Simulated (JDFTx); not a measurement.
# Energy of Ag2S along an even scaling of the cell

System: Ag2S (Fm-3m, 3 atoms in the cell).
Method: Kohn-Sham DFT of a periodic cell, PBEsol, PseudoDojo-SR-PBEsol-0.4.1-standard, no spin polarisation (JDFTx 1.7.0 (patched build)).

The 7 runs differ only in the geometry, by an even scaling of the cell at fixed fractional positions. The structure derives from a Materials Project entry.

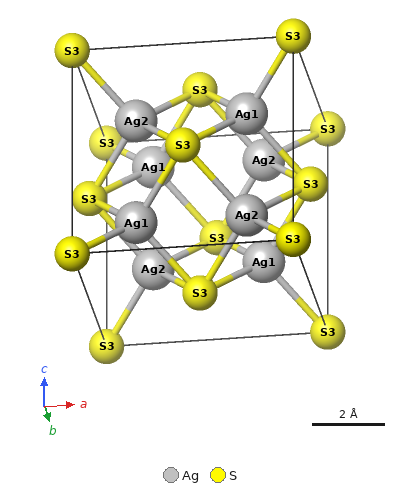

Figure 1. The structure of run 4 (ball-and-stick view of the cell 4 times as large as that of the calculation, set on its symmetry axes, seen at an oblique angle; atoms are numbered from 1 in the order of the input).

**Input of run 4**
```
lattice \
    0.0000000000     5.9034817366     5.9034817366 \
    5.9034817366     0.0000000000     5.9034817366 \
    5.9034817366     5.9034817366     0.0000000000
coords-type Lattice
ion Ag     0.2500000000     0.2500000000     0.2500000000 1
ion Ag     0.7500000000     0.7500000000     0.7500000000 1
ion S      0.0000000000     0.0000000000     0.0000000000 1

ion-species pseudo/Ag.upf
ion-species pseudo/S.upf
elec-cutoff 41 328
elec-ex-corr gga-PBEsol
kpoint-folding 7 7 7
elec-smearing Fermi 0.0018374661
elec-n-bands 30
electronic-SCF nIterations 100 energyDiffThreshold 1e-09
electronic-minimize nIterations 30 energyDiffThreshold 1e-7
forces-output-coords Cartesian

dump-name run.$VAR
dump End Ecomponents EigStats BandEigs Kpoints Forces Stress
```

Command:
```bash
jdftx -c 1 -i Ag2S.in -o Ag2S.out
```

Run 6 differs from it as follows:
```diff
-    0.0000000000     5.9034817366     5.9034817366 \
-    5.9034817366     0.0000000000     5.9034817366 \
-    5.9034817366     5.9034817366     0.0000000000
+    0.0000000000     5.9811680367     5.9811680367 \
+    5.9811680367     0.0000000000     5.9811680367 \
+    5.9811680367     5.9811680367     0.0000000000
```

**Results, with one run withheld**

| run | volume per atom (Å³) | free energy per atom, from the lowest run given (meV) | pressure (GPa) |
| --- | --- | --- | --- |
| 1 | 19.106 | 0.00 | −1.22 |
| 2 | 19.512 | 4.78 | −2.74 |
| 3 | 19.919 | 13.17 | −4.06 |
| 4 | 20.325 | 24.68 | −5.21 |
| 5 | 20.732 | 38.95 | −6.22 |
| 6 | 21.138 | ? | ? |
| 7 | 21.545 | 74.35 | −7.86 |

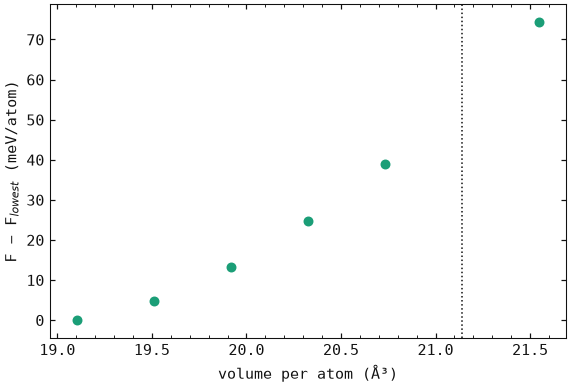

Figure 2. Free energy per atom of the runs given; the dotted line marks run 6.

What should run 6 give?

A cubic polynomial in V^(−2/3) (the Birch–Murnaghan form), fitted to the 6 runs given, misses them by at most 0.01 meV per atom. With x = V^(−2/3) − 0.13499 Å⁻², it reads F = 19.725 − 6517.9 x + 4.9951e+05 x² + 2.251e+06 x³ (meV per atom). At run 6 it gives 55.59 meV per atom, and the run itself gives 55.62. The slope of the fit gives a pressure −dF/dV of −6.99 GPa there, and the run prints −7.10 GPa. The two needn't agree exactly: the fit is approximate, and the printed stress carries an error of its own. The fit has no minimum inside this range.

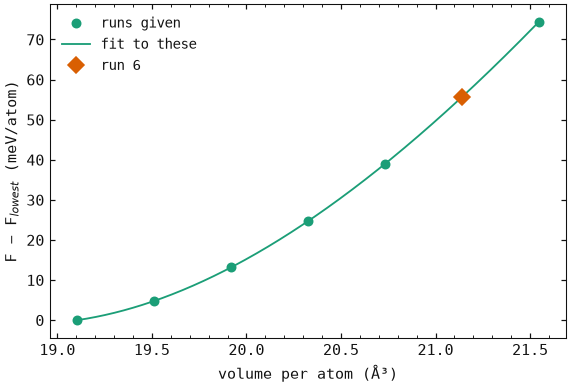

Figure 3. The fit and the withheld run.

**Some lines of the output (run 6)**
```
[...]
unit cell volume = 427.945
     Etot =     -305.0406244146948893
        F =     -305.0406910823196540
	HOMO-LUMO gap: +0.007134
	Optical gap  : +0.011553 at state 1 ( [ +0.000000 +0.000000 +0.142857 ] spin 0 )
```

Time and hardware: 7 timed runs behind this (PBEsol equation of state; inputs of 3 atoms) needed 47 to 70 s of wall time each (median 65 s), on one thread of AMD EPYC 9R45 (Zen 5). The hosts were shared, so the times are rough.
